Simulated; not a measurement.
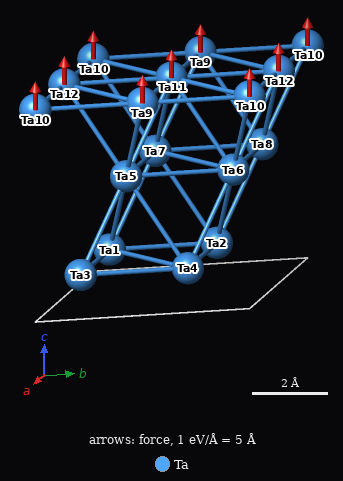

Starting geometry of a slab of composition Ta (cut from the Fm-3m phase) with the computed forces as red arrows. The picture is a ball-and-stick view of the cell of the calculation, outlined in the plane, without the vacuum, seen slightly off an axis.

Case: clean slab, lower planes held. The slab is the (1 1 1) face of Ta. 4 atoms are held fixed.

These are results of DFT PBE+D3(BJ), scalar-relativistic, plane waves, PAW, not measurements. Settings: plane-wave cutoff 420 eV; k-point mesh 4 × 4 × 1; occupations gaussian; smearing width 0.1 eV; no spin polarisation; dipole correction; atoms relaxed in a fixed cell; force threshold 0.03 eV/Å; at most 70 steps.

### Is this structure relaxed? If not, where do the atoms go?

It isn't relaxed: the largest force vector, on Ta atoms, is 0.16 eV/Å. The atoms end up moving mostly along the starting forces (cosine between the two patterns 0.89). The energy falls by 14.7 meV per cell of the calculation in 1 accepted move (2 points after the start). Largest force component: 0.16 eV/Å at the start, 0.0046 eV/Å at the end. The line search rejected the trial step at point 1 of the run, counted from 0. The largest moves, 0.046 Å, are those of Ta9, Ta10, Ta11 and Ta12. Ta9 goes along the normal (+c). The cell stays as it was. Among the contacts that change: Ta1–Ta5 2.957 → 2.976 Å.

Time and hardware: a run of the PBE+D3(BJ) relaxation behind this (12 atoms in its input) took 19 s of wall time on 4 threads of Arm Neoverse V2, with a peak memory of 1.2 GiB. Command: `dft run input.yaml --threads 4 --pin off --max-ram 10240MiB --backend cpu --events-out ev --progress --plain --runs-dir out`. The host was shared, and the program was a development build.
